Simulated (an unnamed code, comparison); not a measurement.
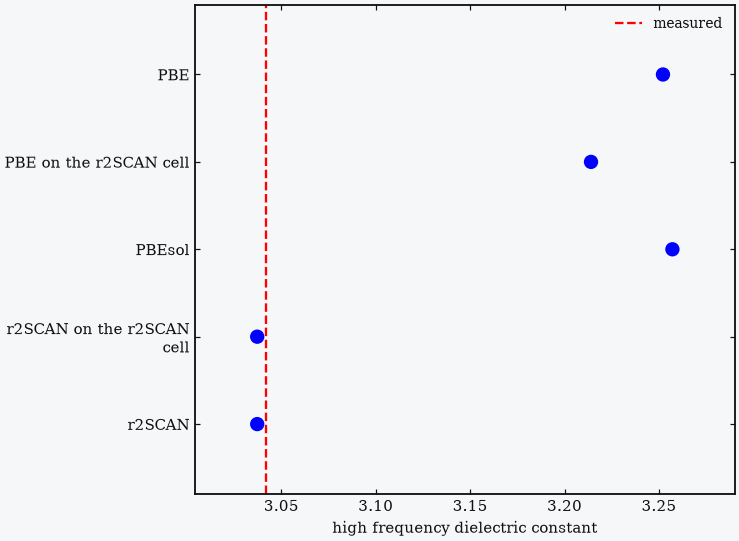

Figure. High-frequency dielectric constant parallel to c (extraordinary) by several levels of theory beside the measured value for Al₂O₃ (alpha (corundum)), space group R-3c (No. 167).

The measurement: generalized spectroscopic ellipsometry; polished m-plane sapphire substrate.

Settings: PBE: 420 eV, k mesh 6×6×6, own relaxed cell; PBE on the r2SCAN cell: 420 eV, k mesh 6×6×6; PBEsol: 420 eV, k mesh 6×6×6, own relaxed cell; r2SCAN on the r2SCAN cell: 500 eV, k mesh 6×6×6; r2SCAN: 500 eV, k mesh 6×6×6, own relaxed cell.

The measured value is 3.042. About equally near: r2SCAN on the r2SCAN cell; r2SCAN. From nearest to farthest: r2SCAN on the r2SCAN cell 3.037 (−0.2 %); r2SCAN 3.037 (−0.2 %); PBE on the r2SCAN cell 3.214 (+5.7 %); PBE 3.252 (+6.9 %); PBEsol 3.257 (+7.1 %). The measurement lies within the span of the levels.

Calculation (unnamed code): density functional and related methods for the ideal system with static nuclei, beside a published experiment.

measurement temperature 300 K.

Keep in mind: about the measurement and the calculation: same quantity and direction; measured at 300 K by ellipsometry, computed for static nuclei; runs made as convergence tests (coarser mesh, lower cutoff, thinner slab) are left out here.

Notes kept with the whole set of runs made for this paper; some concern runs or levels that aren't shown here:
- Warning in the output of PBE, cutoff lowered to 240 eV gamma on 6×6×6: Warning: basis.ecutwfc = 240 eV is below the records' recommended 420 eV, and the density's cutoff is lower with it unless basis.ecutrho_ratio is high enough to keep the records' density cutoff: compare with a run at a higher cutoff
- Warning in the output of PBE, coarse k mesh gamma on 3×3×3: WARN: field response: ε∞ stands inside a basis, on 4×4×4 points; the force constants stand on the 3×3×3 k-mesh, whose period is 13.34 times the interband length at k = (0.0000, 0.0000, 0.0000), direct gap 5.851 eV, under 14: take them and everything formed from them as unconverged, and compare with a denser kpoints.mp_grid
- The levels marked 'coarse k mesh' or 'cutoff lowered' are unconverged on purpose, to show what the saving costs.
- The runs used are flagged as follows: the cutoff lies below the one recommended for the datasets (PBE, cutoff lowered to 240 eV gamma on 6×6×6); the k mesh is coarse for the response to a field (PBE, coarse k mesh gamma on 3×3×3).

Run times: 14 of the runs behind this (unnamed code) took 4.2 s to 9 min of wall time each (median 36 s), on 1 to 4 threads of various Arm Neoverse and Intel Xeon processors. For example: PBEsol cell relaxation (10 atoms), 6.8 s on 2 threads; r2SCAN cell relaxation (10 atoms), 9.4 s on 4 threads; PBE+D3(BJ) cell relaxation (10 atoms), 12 s on 4 threads; PBE phonon run (3 runs), 83 s to 9 min each on 1 to 2 threads; r2SCAN phonon run, 4.7 min on 4 threads; PBEsol phonon run, 8.9 min on 2 threads. Launch command of the longest: `dft run input.yaml --threads 2 --pin off --max-ram 5120MiB --backend cpu --events-out ev --progress --plain --runs-dir out`. Each time covers all that its run computed. The hosts were shared, so the times are rough. The unnamed code was a development build.
